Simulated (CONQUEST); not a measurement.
# Energy of CdS along an even scaling of the cell

System: CdS (8 atoms in the cell).
Method: Kohn-Sham DFT of a periodic cell, LDA, PseudoDojo NC LDA, no spin polarisation (CONQUEST 1.3).

The 7 runs differ only in the geometry, by an even scaling of the cell at fixed fractional positions. The structure derives from an entry of the Crystallography Open Database.

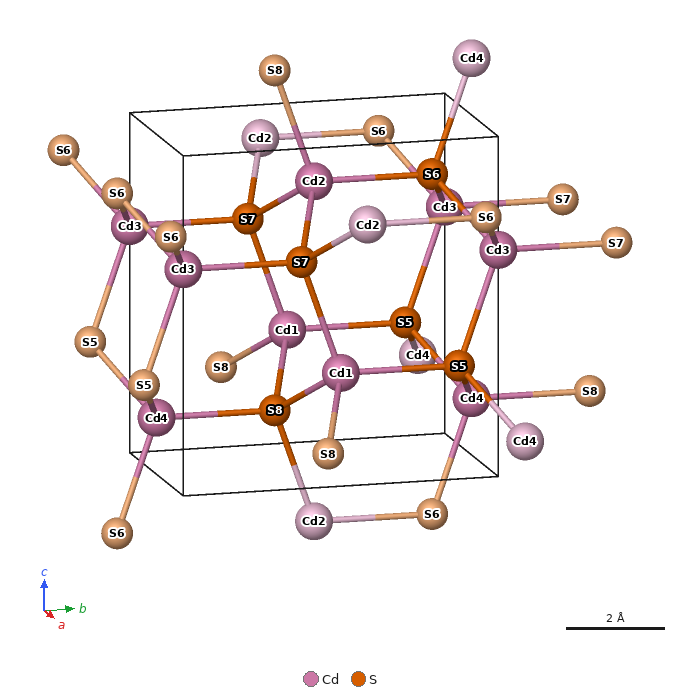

Figure 1. The structure of run 4 (ball-and-stick view of the cell of the calculation, seen slightly off an axis; neighbours outside the cell are drawn fainter; atoms are numbered from 1 in the order of the input).

**Input of run 4**
```
IO.Title CdS
IO.Coordinates coords.dat
IO.FractionalAtomicCoords T
IO.Iprint 2
IO.Iprint_init 1
General.NumberOfSpecies 2
General.PseudopotentialType hamann
AtomMove.TypeOfRun static
AtomMove.FullStress T
Grid.PointsAlongX 40
Grid.PointsAlongY 64
Grid.PointsAlongZ 72
DM.SolutionMethod diagon
Diag.MPMesh T
Diag.GammaCentred T
Diag.MPMeshX 7
Diag.MPMeshY 4
Diag.MPMeshZ 4
Diag.kT 0.00183747
minE.SCTolerance 1e-6
SC.MaxIters 100
IO.AtomChargeOutput T
%block ChemicalSpeciesLabel
1 112.410 Cd
2 32.070 S
%endblock
```

Command:
```bash
Conquest
```

Lattice vectors (Å) and fractional positions of run 4:
```
   4.150000    0.000000    0.000000
   0.000000    6.737000    0.000000
   0.000000    0.000000    7.188011
Cd  0.000000  0.500000  0.333333
Cd  0.500000  0.500000  0.833333
Cd  0.000000  0.000000  0.666667
Cd  0.500000  0.000000  0.166667
S   0.000000  0.875000  0.333333
S   0.500000  0.875000  0.833333
S   0.000000  0.375000  0.666667
S   0.500000  0.375000  0.166667
```

Run 6 has the same physical settings and fractional positions; its lattice vectors (Å) are:
```
   4.204612    0.000000    0.000000
   0.000000    6.825655    0.000000
   0.000000    0.000000    7.282601
```

**Results, with one run withheld**

| run | volume per atom (Å³) | free energy per atom, from the lowest run given (meV) | pressure (GPa) | gap on the mesh (eV) |
| --- | --- | --- | --- | --- |
| 1 | 23.614 | 3.53 | 1.92 | 1.27 |
| 2 | 24.116 | 0.00 | 0.34 | 1.21 |
| 3 | 24.618 | 1.05 | −0.98 | 1.15 |
| 4 | 25.121 | 6.04 | −2.16 | 1.09 |
| 5 | 25.623 | 14.50 | −3.22 | 1.04 |
| 6 | 26.126 | ? | ? | ? |
| 7 | 26.628 | 40.60 | −5.08 | 0.92 |

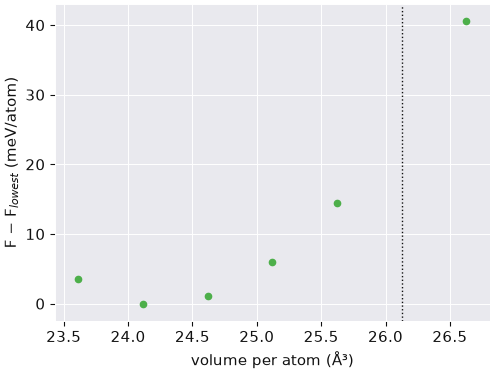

Figure 2. Free energy per atom of the runs given; the dotted line marks run 6.

What should run 6 give?

A cubic polynomial in V^(−2/3) (the Birch–Murnaghan form), fitted to the 6 runs given, misses them by at most 0.03 meV per atom. With x = V^(−2/3) − 0.11721 Å⁻², it reads F = 3.5788 − 3413.2 x + 7.8203e+05 x² + 2.6879e+06 x³ (meV per atom). At run 6 it gives 26.19 meV per atom, and the run itself gives 26.09. The slope of the fit gives a pressure −dF/dV of −4.17 GPa there, and the run prints −4.16 GPa. The fit has its minimum at 24.247 Å³ per atom, where V d²F/dV² gives 66.9 GPa. Cell shape and fractional positions are held, so this is the stiffness under even scaling; the relaxed bulk modulus wasn't computed. The gap on the mesh goes, without turning, from 1.27 eV in run 1 to 0.92 eV in run 7; run 6 has 0.98 eV. These are gaps of this functional on this mesh, which can miss the band edges; they aren't the measured gap.

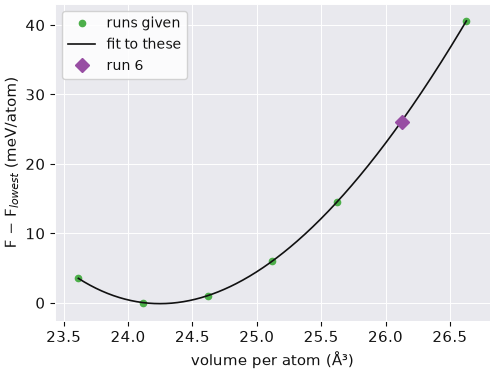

Figure 3. The fit and the withheld run.

**Some lines of the output (run 6)**
```
[...]
          DFT Total Energy                 :      -745.389144072131785 Ha
          Free Energy (E-TS)               :      -745.487192829626906 Ha
          DFT Total Energy                 :      -745.474811774549380 Ha
          Free Energy (E-TS)               :      -745.481946559952348 Ha
          DFT Total Energy                 :      -745.481330052237581 Ha
          Free Energy (E-TS)               :      -745.481368862449813 Ha
          DFT Total Energy                 :      -745.481366734498579 Ha
          Free Energy (E-TS)               :      -745.481367531997080 Ha
          DFT Total Energy                 :      -745.481367215576938 Ha
          Free Energy (E-TS)               :      -745.481367293066683 Ha
          DFT Total Energy                 :      -745.481367261735386 Ha
      | Free Energy as E-TS      =      -745.481367293066683 Ha
      |* DFT total energy        =      -745.481367261735386 Ha
    force: Average pressure:     -4.15736376 GPa
```

Notes: With a small basis of atomic orbitals these values can differ much from converged plane-wave results.

Cost: 7 timed runs behind this (LDA equation of state) took 62 to 74 s of wall time each (median 66 s), on one thread of Intel Xeon Platinum 8488C (Sapphire Rapids). The hosts were shared with other jobs.
